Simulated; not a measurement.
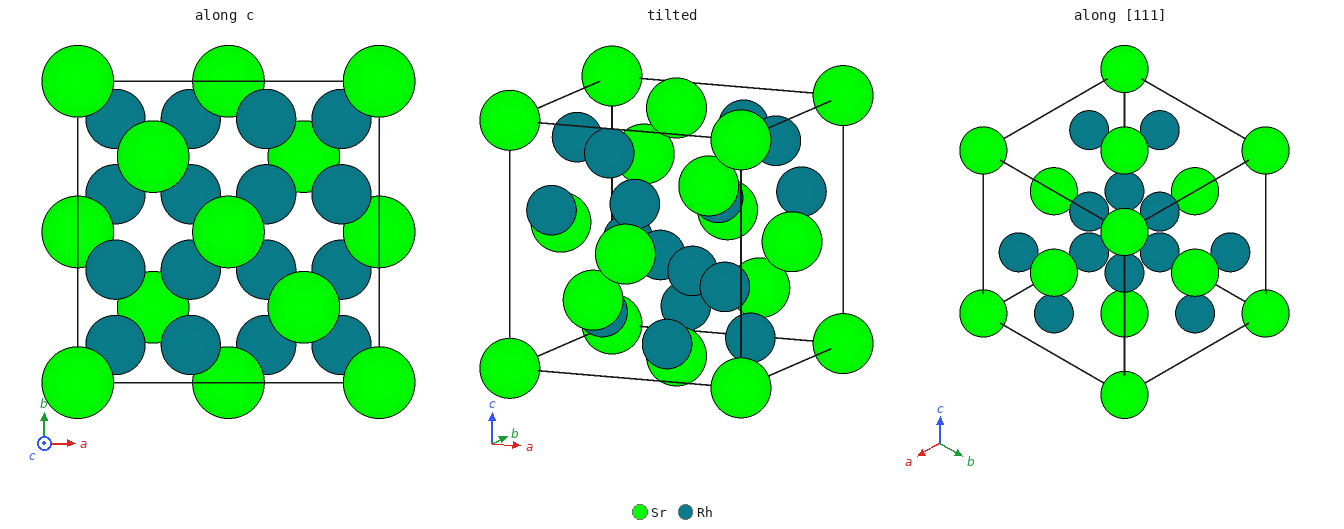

Crystal structure, spheres-only style, seen along the c axis, slightly off an axis and along [111]. The conventional unit cell is outlined; an atom on or near a face, edge or corner is repeated at each equivalent position.

The cell is given by a = 7.75 Å, b = 7.75 Å, c = 7.75 Å, α = 90.00°, β = 90.00°, γ = 90.00°.

Q: Which compound is drawn?

A: SrRh₂. The cell holds 8 Sr, 16 Rh, counting shared atoms by their share.

Q: Identify the Bravais lattice.

A: Face-centred cubic.

Q: State the space group and its number.

A: Fd-3m (No. 227), with Sr on 8a and Rh on 16d.

Q: What is the name of this structure type?

A: Cubic Laves phase (C15, MgCu₂ type).

The initial geometry was a structure as deposited in the Crystallography Open Database. What is shown is the relaxed result from DFT PBE, scalar-relativistic, plane waves, PAW.

Cost: the PBE cell relaxation behind this (6 atoms in its input) took 41 s of wall time on one thread of Arm Neoverse V2, with a peak memory of 0.45 GiB. The host was shared, so the time is rough. The program was a development build.
